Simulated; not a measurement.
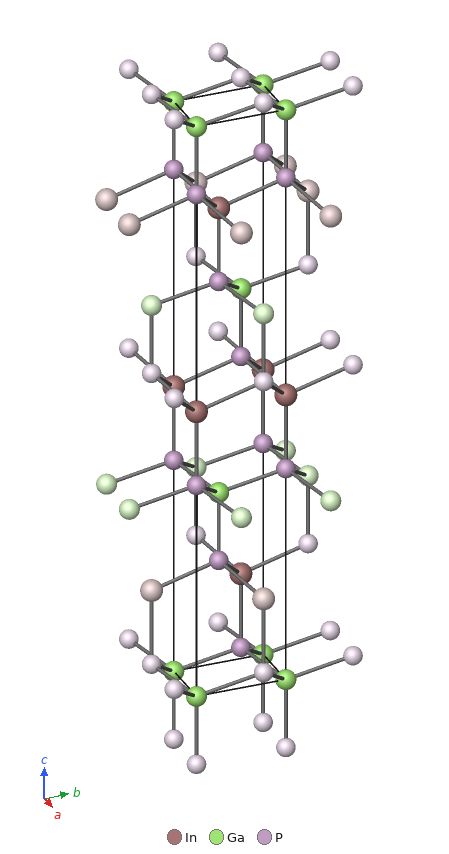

The figure gives a ball-and-stick picture of the atoms, viewed slightly off an axis. One conventional unit cell is framed, with atoms on its boundary repeated. Periodic images bonded to atoms of the box are shown as well, in fainter colours.

The solid is InGaP₂. Space group R3m (No. 160), lattice rhombohedral (trigonal R). The cell comprises 3 formula units: 3 In, 3 Ga, 6 P. Each In atom has four P in a tetrahedral arrangement around it. Ga is coordinated by four P in a tetrahedral arrangement. P takes two kinds of site: 3a with three In and one Ga in a distorted tetrahedral arrangement; 3a with three Ga and one In in a tetrahedral arrangement. The bonds build a three-dimensional framework.

The structure was taken from a structure listed in the Materials Project. Earlier steps of the study may have refined or changed the cell and positions. The program was used for an electronic-structure calculation on it.

Run time: a run of the r2SCAN single point behind this (8 atoms in its input) needed 64 s (wall time) on 2 threads of Arm Neoverse V2, with a peak memory of 1.1 GiB. The host was shared, so the time is rough. The program was a development build.
